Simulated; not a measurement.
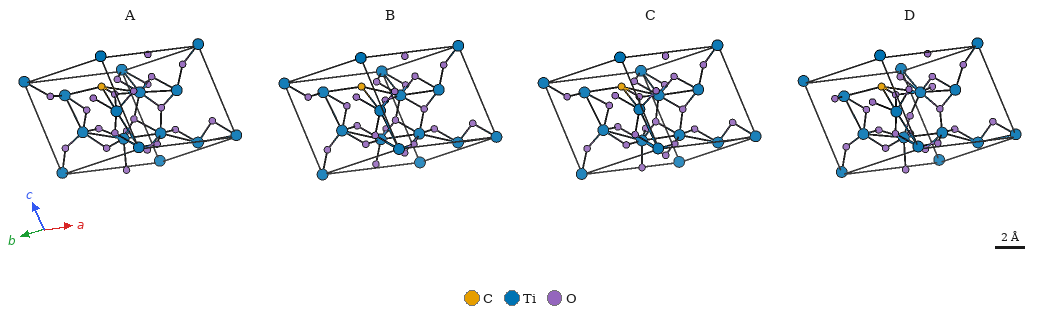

4 geometries from one relaxation of a defect cell of composition Ti$_{9}$CO$_{20}$, in shuffled order. The picture is a ball-and-stick view of the cell of the calculation, seen from a free direction.

The calculation used an electronic-structure code, DFT PBEsol, scalar-relativistic, plane waves, PAW. Set-up: plane-wave cutoff 420 eV; k-point mesh 2 × 2 × 2; occupations gaussian; smearing width 0.02 eV; mesh shifted by (0.5, 0.5, 0.5); no spin polarisation; atoms relaxed in a fixed cell; force threshold 0.03 eV/Å; at most 40 steps.

Question: Put them in the order of the run, from the start to the converged end.

Answer: B, C, A, D. They are steps 0, 3, 6, 14, at +5.392 eV per cell of the calculation, +3.111 eV per cell of the calculation, +1.477 eV per cell of the calculation relative to the last. The largest moves, 0.81 Å, are those of O atoms. Largest moves by element: O 0.81 Å, Ti 0.33 Å. C stays in place. The cell doesn't change. Among the contacts that change: C–O 1.983 → 1.175 Å, O–Ti 1.983 → 2.629 Å, O–Ti 1.928 → 2.414 Å, C–O 1.928 → 2.351 Å. New bonds form: C–O (1.98 → 1.17 Å). Bonds break: O–Ti (1.98 → 2.63 Å). Bond angles that change, for instance: Ti–O–Ti 155.6° → 128.0°, Ti–O–Ti 155.6° → 139.4°, Ti–O–Ti 102.2° → 116.7°. Over 13 accepted moves (14 points after the start) the energy falls by 5.392 eV per cell of the calculation. The largest force component goes from 2.2 to 0.028 eV/Å. The line search rejected the trial step at point 8 of the run, counted from 0.

Limits of the set-up: the periodic images lie only 7.6 Å apart, so the values are limited by the cell's size.

Run time: the PBEsol relaxation behind this (30 atoms in its input) took 64 s of wall time on 8 threads of Arm Neoverse V2, with a peak memory of 1.1 GiB. Launch command: `dft run input.yaml --threads 8 --pin off --max-ram 16384MiB --backend cpu --events-out ev --progress --plain --runs-dir out`. The host was shared with other jobs. The program was a development build.
